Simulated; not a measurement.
The structure in question:

```yaml
crystal:
  lattice:
    - [3.41695, 0.00000, 0.00000]
    - [0.00000, 3.41695, 0.00000]
    - [0.00000, 0.00000, 4.98132]
  atoms:
    - { symbol: Hg, position: [0.00000, 0.00000, 0.00000] }
    - { symbol: O, position: [0.50000, 0.50000, 0.00000] }
    - { symbol: Hg, position: [0.50000, 0.50000, 0.50000] }
    - { symbol: O, position: [0.00000, 0.00000, 0.50000] }
```

> Summarise the structure in words.

Formula: HgO. It is body-centred tetragonal, space group I4/mmm (No. 139). The cell comprises 2 formula units: 2 Hg, 2 O. Hg is coordinated by six O in an octahedral arrangement at 2.42 to 2.49 Å. Each O atom is coordinated by six Hg in an octahedral arrangement at 2.42 to 2.49 Å. The bonds build a three-dimensional framework.

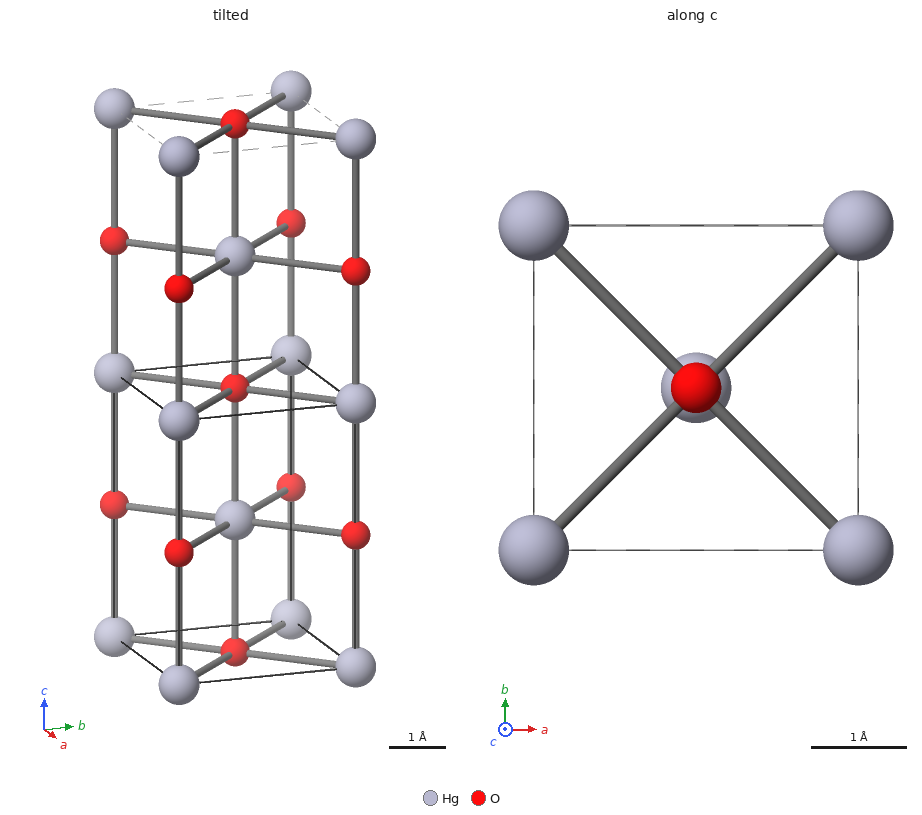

An orthographic ball-and-stick view of the structure, slightly off an axis and along the c axis. A 1×1×2 array of cells is drawn; the conventional unit cell has the solid edges.

The cell started as a structure as deposited in the Crystallography Open Database. It is drawn as it came out of a relaxation with the program, DFT PBE+D3(BJ), scalar-relativistic, plane waves, PAW.

Run time: a run of the PBE+D3(BJ) cell relaxation behind this (2 atoms in its input) took 3 min of wall time on one thread of Arm Neoverse V2. The command was `dft run input.yaml --threads 1 --pin off --max-ram 2560MiB --backend cpu --events-out ev --progress --plain --runs-dir out`. The host was shared with other jobs. The program was a development build.
